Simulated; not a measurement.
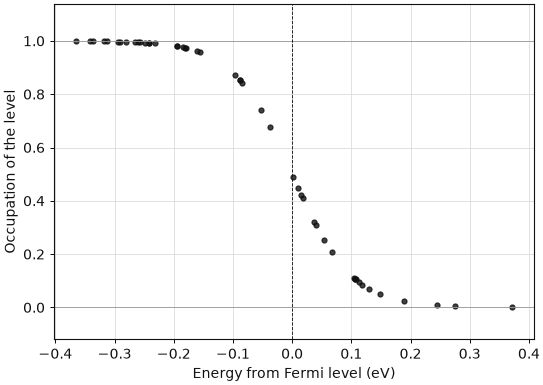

Occupations of the one-electron levels of the k mesh against their energy, from a run on LiNO₃, space group R-3m, 5 atoms in the cell, with the program.

**Which smearing scheme was used (Fermi-Dirac, Gaussian, Methfessel-Paxton or cold), and about what width?**

Fermi-Dirac smearing with a width of 0.05 eV. The occupations stay between 0 and 1 and have long exponential tails; the slope at the Fermi level is 1/(4 × width).

The run behind this (5 atoms in its input) took 1.5 s on one thread of Arm Neoverse V2. The host was shared, so the time is rough. The program was a development build.
